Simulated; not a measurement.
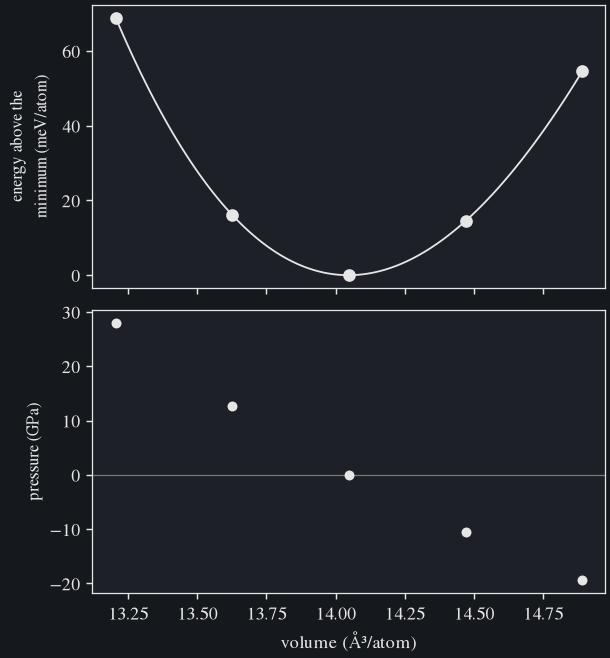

The figure shows the energy above the minimum and pressure against volume for Ir, space group Fm-3m (No. 225).

Starting cell:
```xyz
1
Lattice="0.0000 1.9151 1.9151 1.9151 0.0000 1.9151 1.9151 1.9151 0.0000" Properties=species:S:1:pos:R:3 pbc="T T T"
Ir    0.0000    0.0000    0.0000
```

Method: third-order Birch-Murnaghan fit to density functional energies at scaled volumes of the given relaxed cell, shape and atoms relaxed at each volume (as far as symmetry leaves them free); energies count from the fitted minimum; plane waves with PAW datasets, Γ-centred k mesh. Level: PBEsol, no spin polarisation.

wave cutoff 420 eV; k mesh 18×18×18; occupations Gaussian; smearing width 0.1 eV.

What equilibrium volume and bulk modulus follow from the curve?

A third-order Birch–Murnaghan fit gives V0 = 14.05 Å³/atom, B0 = 387 GPa and B′ = 5.0.

How does the pressure vary with volume?

It falls from 27.95 GPa at volume 13.205 Å³/atom to −19.45 GPa at 14.891 Å³/atom, and changes sign near 14.05 Å³/atom.

Is there a gap?

No, the levels on the k mesh show a metal at every point.

Wall-clock times, where recorded: PBEsol single point (4 runs), 1.5 to 1.6 s each on one thread of Arm Neoverse V2; PBEsol cell relaxation, 3 s on 2 threads of Intel Xeon 6975P-C (Granite Rapids). The times give a sense of scale, and aren't a controlled comparison. The hosts were shared, and the program was a development build.
